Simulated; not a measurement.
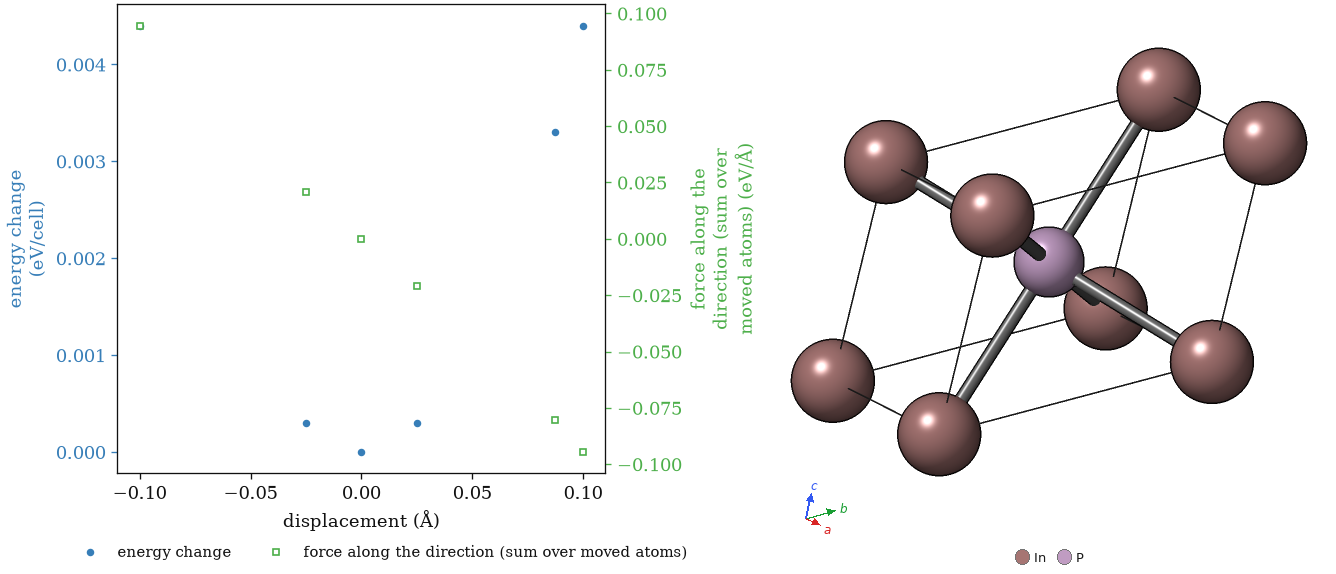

The figure shows the energy change and force along the direction (sum over moved atoms) against displacement for InP, space group Fm-3m (No. 225). The cell is drawn beside the plot.

The given structure:
```
CELL_PARAMETERS angstrom
0.00000 2.85500 2.85500
2.85500 0.00000 2.85500
2.85500 2.85500 0.00000
ATOMIC_POSITIONS crystal
In 0.00000 0.00000 0.00000
P 0.50000 0.50000 0.50000
```

Computed with an electronic-structure code: all atoms of one element of a crystal moved along a line, all else fixed, by plane-wave density functional theory with PAW datasets, free energies less that of the undisturbed cell; scalar-relativistic. Level: PBE, no spin polarisation.

wave cutoff 420 eV; k mesh 14×14×14; occupations Gaussian; smearing width 0.15 eV; k shift (0, 0, 0) (mesh steps); start as given; moved element In; direction (0, 0, −1) (Cartesian unit vector).

The points at displacement −0.075, −0.025, 0.05 and 0.1 follow from computed ones by symmetry.

The points at displacement −0.0750 Å, −0.0500 Å, 0.0500 Å and 0.0750 Å are left out of the plot. What values does the calculation give there?

```json
{"displacement (Å)": "-0.0750", "energy change (eV/cell)": "0.0024", "force along the direction (sum over moved atoms) (eV/Å)": "0.0669"}
{"displacement (Å)": "-0.0500", "energy change (eV/cell)": "0.0010", "force along the direction (sum over moved atoms) (eV/Å)": "0.0427"}
{"displacement (Å)": "0.0500", "energy change (eV/cell)": "0.0010", "force along the direction (sum over moved atoms) (eV/Å)": "-0.0427"}
{"displacement (Å)": "0.0750", "energy change (eV/cell)": "0.0024", "force along the direction (sum over moved atoms) (eV/Å)": "-0.0669"}
```

Limits of the calculation: reference crystal is not relaxed.

Time and hardware: 6 of the runs behind this (PBE single point; inputs of 2 atoms) took 2.2 to 11 s of wall time each (median 8.1 s), on one thread (processor not recorded). The program was a development build.
